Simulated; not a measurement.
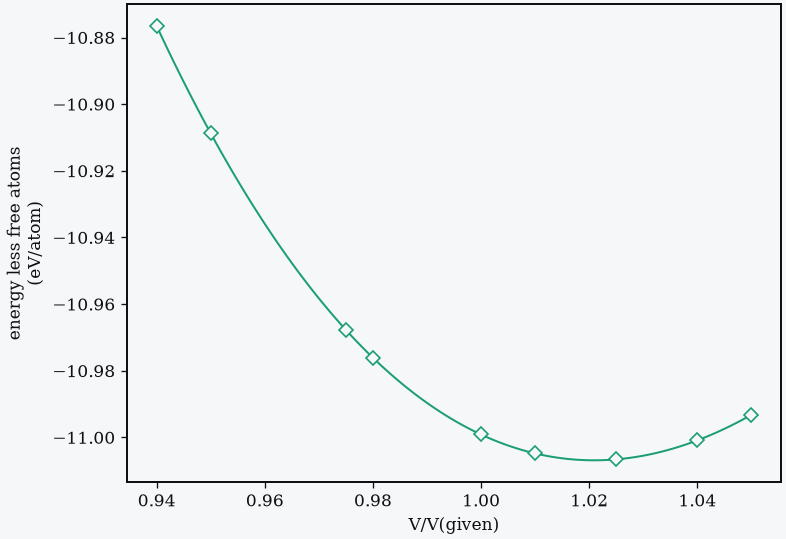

The figure shows the energy less free atoms against V/V(given) for Os, space group P6_3/mmc (No. 194).

Cell as given: a = 2.734 Å, b = 2.734 Å, c = 4.320 Å, α = 90.00°, β = 90.00°, γ = 120.00°; 2 atoms.

Calculation: periodic Kohn-Sham DFT of a crystal at fixed atoms, scaled to the stated factor times the given cell, energy less spherical unpolarised free atoms. Level: PBE.

method all-electron LAPW; relativity scalar; k mesh 15×15×9; occupations Fermi–Dirac; smearing width 0.05 eV; basis error target 0.5 (meV/atom); nucleus Gaussian.

V(given) is 13.98 Å³/atom.

Question: What equilibrium volume and bulk modulus follow from the curve?

Answer: A third-order Birch–Murnaghan fit gives V0 = 14.27 Å³/atom, B0 = 398 GPa and B′ = 4.7.

Note: no spin-orbit coupling on heavy atoms; the atomic fractions, and in a volume scan the shape, are frozen while scaling, which makes layered, chain and framework solids too stiff.

Run times: 9 timed runs behind this (inputs of 2 atoms) took 55 to 90 s of wall time each (median 73 s), on one thread of Arm Neoverse V2. The hosts were shared, so the times are rough. The program was a development build.
